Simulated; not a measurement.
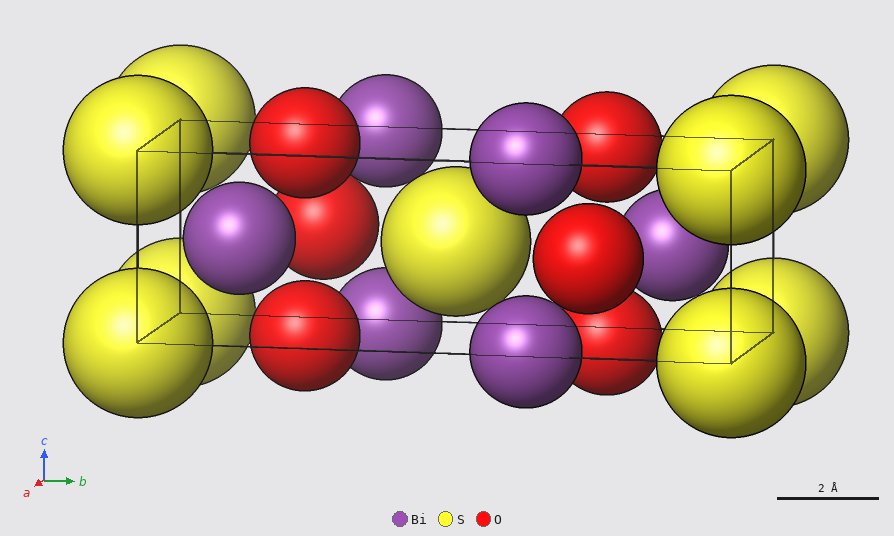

Figure: space-filling view slightly off an axis. Atoms at the boundary of the conventional unit cell (the box) are drawn once for each face, edge or corner they touch.

Bi$_{2}$SO$_{2}$, space group Pnnm (No. 58), a = 3.982 Å, b = 12.082 Å, c = 3.886 Å, α = 90.00°, β = 90.00°, γ = 90.00°. Provenance: a structure listed in the Materials Project. Earlier steps of the study may have refined or changed the cell and positions. The program was used for an electronic-structure calculation on it.

This one geometry was computed with an electronic-structure code (DFT, plane waves, PAW) at four levels of theory: PBE with spin-orbit coupling, PBE, LDA and r2SCAN.

Q: Which level gives the highest pressure at this volume, and what does that say about its equilibrium volume?

A: Highest: PBE with spin-orbit coupling (0.6 GPa), which points to the largest equilibrium volume. Lowest, with the smallest volume: LDA (-6.8 GPa). Levels within 0.5 GPa of each other can't be told apart.

Q: How does the band gap change with the level of theory?

A: PBE with spin-orbit coupling: a gap of 0.63 eV, indirect; LDA: a gap of 0.78 eV, indirect; PBE: a gap of 0.89 eV, indirect; r2SCAN: a gap of 1.22 eV, indirect.

Q: Collect the results in a table.

A:
| level | cutoff (eV) | k-mesh of the run's cell | gap (eV) | pressure (GPa) |
| --- | --- | --- | --- | --- |
| PBE with spin-orbit coupling | 420 | 8×4×8 | 0.63 | 0.6 |
| PBE | 420 | 8×4×8 | 0.89 | 0.0 |
| LDA | 420 | 8×4×8 | 0.78 | -6.8 |
| r2SCAN | 500 | 8×4×8 | 1.22 | -3.1 |

Gaps are taken on the k-mesh, the band path or extra points of each run.

Wall-clock times with 10 atoms in the input: PBE single point, 2.6 min; LDA single point, 2.8 min; r2SCAN single point, 4.4 min; PBE single point with spin-orbit coupling, 9.7 min. They ran on 2 threads of Arm Neoverse V2. Launch command: `dft run input.yaml --threads 2 --pin off --max-ram 5120MiB --backend cpu --events-out ev --progress --plain --runs-dir out`. Each time covers all that its run computed. The hosts were shared with other jobs. The program was a development build.
